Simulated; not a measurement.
Geometry relaxation of Si4C5 (part 1 of 4)

System: Si4C5 (slab, 9 atoms in the cell).
Method: DFT PBE, scalar-relativistic, plane waves, PAW, PAW set soft_1, spin-polarised.

The structure derives from an entry of the Crystallography Open Database. The input holds or restrains some coordinates. Figures and captions count atoms from 1; the log counts them from 0 in places.

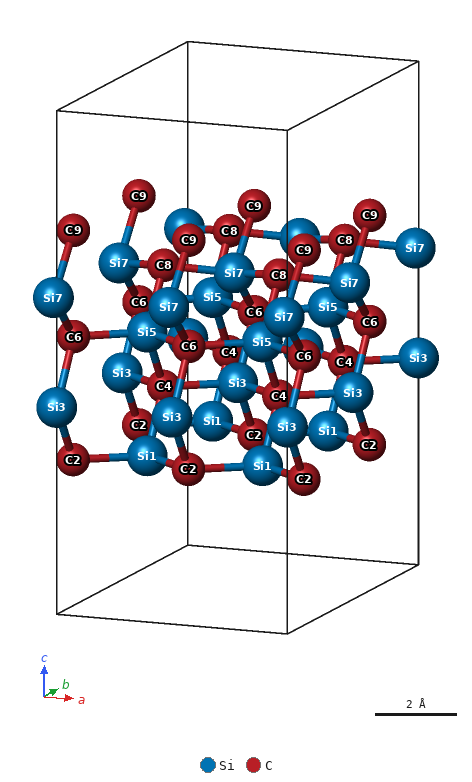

Figure 1. The starting structure (ball-and-stick view of the 2 × 2 repeat of the cell, with the vacuum cut short, seen slightly off an axis; atoms are numbered from 1 in the order of the input). An atom can appear more than once, as a periodic image.

### Results in brief

```json
{"quantity": "outcome", "value": "converged under the restraints of the input"}
{"quantity": "electrons treated", "value": "36"}
{"quantity": "free energy", "value": "−3788.2586 eV"}
{"quantity": "work function, top face", "value": "6.36 eV"}
{"quantity": "work function, bottom face", "value": "4.91 eV"}
{"quantity": "Fermi energy", "value": "−0.468 eV"}
{"quantity": "gap on the k-point mesh", "value": "none (metallic)"}
{"quantity": "net moment of the cell", "value": "0.63 μB"}
{"quantity": "integrated absolute moment", "value": "0.75 μB"}
{"quantity": "final volume", "value": "273.05 Å³"}
{"quantity": "work function (upper face)", "value": "6.36 eV"}
{"quantity": "largest force (length of the vector) at the end, held atoms and coordinates included", "value": "3.214 eV/Å"}
{"quantity": "hardware", "value": "2 threads of AMD EPYC (Zen 5), 32 GiB of memory available, shared host"}
{"quantity": "wall time", "value": "35 s (CPU time 68 s)"}
{"quantity": "peak memory", "value": "0.67 GiB"}
```

### Input
```yaml
crystal:
  lattice:
    - [3.0967389835, 0.0, 0.0]
    - [0.0, 4.3794502696, 0.0]
    - [0.0, 0.0, 20.1332068409]
  atoms:
    - { symbol: Si, position: [0.5, 0.5, 0.1986767449] }
    - { symbol: C, position: [0.0, 0.25, 0.1986767449] }
    - { symbol: Si, position: [0.0, 0.0, 0.2755829975] }
    - { symbol: C, position: [0.5, 0.75, 0.2755829975] }
    - { symbol: Si, position: [0.5, 0.4971399929, 0.3554907356] }
    - { symbol: C, position: [0.0, 0.2559423736, 0.3541649052] }
    - { symbol: Si, position: [0.0, 0.9498903522, 0.4168952508] }
    - { symbol: C, position: [0.5, 0.7547379257, 0.4288043583] }
    - { symbol: C, position: [1.0, 1.2547379257, 0.4885991444], spin: 2.0 }
basis:
  ecutwfc: 420
kpoints:
  mp_grid: { grid: [9, 6, 1] }
hamiltonian:
  xc: pbe
  pseudopotentials: { kind: paw, paw: { folder: soft_1 } }
scf:
  occupations: { method: gaussian, width: 0.05 }
output:
  forces: true
  eigenvalues: true
  populations: true
magnetization:
  spin_polarized: true
relax:
  adjacent_minimum: "off"
  f_tol: 0.025
  max_steps: 16
  constraints: [{ sites: [0, 1, 2, 3, 4, 5, 6, 7] }, { sites: [8], fix: xy }]
efield:
  axis: 3
  dipole_correction: true
  ramp_width: 0.04
```

Launched with:
```bash
dft run input.yaml --threads 2 --pin off --max-ram 6144MiB --backend cpu --events-out ev --progress --plain --runs-dir out
```

### The program's output
```
Engine: dft, x86_64-unknown-linux-gnu
Pseudopotentials: kind: paw
Pseudopotential: Si, paw, valence charge 4, recommended cutoff 420 eV (normal), [file]
Pseudopotential: C, paw, valence charge 4, recommended cutoff 420 eV (normal), [file]
Functional definition: PBE
  parameter kappa = 0.804
  parameter beta = 0.06672455060314922
  exchange = pbe_x(kappa = kappa, mu = beta*pi^2/3)
  correlation = pbe_c(beta = beta)
Crystal: 9 atoms, lattice volume = 273.047 Å³
Basis set: ecut = 420 eV, 5299 PW (Γ), exchange–correlation on 48×60×270 points (8 copies of the dense FFT grid, shifted against one another)
Bands: 28, of which v1, the nominal top of the filled ones, is band 18 counted from 1 (17 counted from 0)
Symmetry: 2 space group operations
k-points: 20 of 54 (time reversal used)
Non-local potential: Si, projectors of the file, l = 0: 2, l = 1: 2, l = 2: 1
Non-local potential: C, projectors of the file, l = 0: 2, l = 1: 2, l = 2: 1
PAW form: soft (Blöchl's): semilocal exchange-correlation on the pseudo side does not see the compensation charge
PAW one-centre angular grid: Si, 110 points (default); XC on 64 Gauss nodes
PAW one-centre angular grid: C, 110 points (default); XC on 64 Gauss nodes
Initial density: superposition of atomic densities (neutral atoms: chi_scale 0, normalization atom)
Starting moments: Σ|m| = 2 μB on 1 of 9 sites
Initial wavefunctions: pseudopotential atomic-orbital guess
Functional: x = pbe(κ = 0.804, μ = 0.2195149727645171), c = pbe(β = 0.06672455060314922)
```
